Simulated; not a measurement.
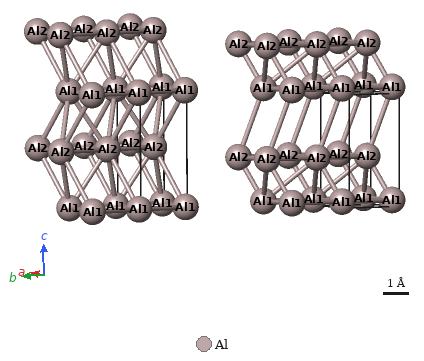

Two geometries of solid Al (set up in P-1), drawn at one scale. One is the start of a relaxation, the other its converged end. Style: ball-and-stick. Shown: the cell of the calculation, repeated 2 × 3 × 2 with one cell outlined, from a free direction.

Theory: DFT PBEsol, scalar-relativistic, plane waves, PAW. Set-up: plane-wave cutoff 420 eV; k-point mesh 12 × 12 × 8; occupations gaussian; smearing width 0.15 eV; no spin polarisation; cell and atoms relaxed; force threshold 0.01 eV/Å; at most 80 steps.

Q: Which geometry has the lower energy?

A: The left one is the relaxed one. Case: all atoms moved at random, sigma 0.25 Å for each component; relaxed back. After 18 accepted moves (24 points after the start) the energy has fallen by 970 meV per atom. Largest force component: 4.7 eV/Å at the start, 0.0068 eV/Å at the end. The pressure goes from 20.51 to −0.02 GPa. The line search rejected the trial steps at points 11, 13, 16, 18 of the run, counted from 0. At 2 points the geometry stayed and the basis and grid were re-selected for the new cell (energy shift of 0.8 meV per atom at most each time). The largest moves relative to the cell, 0.54 Å, are those of Al1 and Al2. Al1 goes along [−3 0 −1]. Cell: a 2.782 → 2.833 Å (+1.8 %), b 2.782 → 2.841 Å (+2.1 %), c 4.544 → 4.685 Å (+3.1 %), α 90.0° → 91.2°, β 90.0° → 87.6°, γ 109.5° → 119.9°. Volume −1.5 %. Some distances before and after: Al1–Al2 2.038 → 2.912 Å, Al1–Al2 (another image) 3.610 → 2.908 Å, Al1–Al2 (another image) 3.540 → 2.854 Å, Al1–Al1 3.213 → 2.840 Å. The space group (tolerance 0.01 Å) goes from P-1 (No. 2) to C2/c (No. 15).

The PBEsol cell relaxation behind this (2 atoms in its input) took 1.7 min (wall time) on 2 threads of Arm Neoverse V2, with a peak memory of 0.45 GiB. Command: `dft run input.yaml --threads 2 --pin off --max-ram 5120MiB --backend cpu --events-out ev --progress --plain --runs-dir out`. The host was shared with other jobs. The program was a development build.
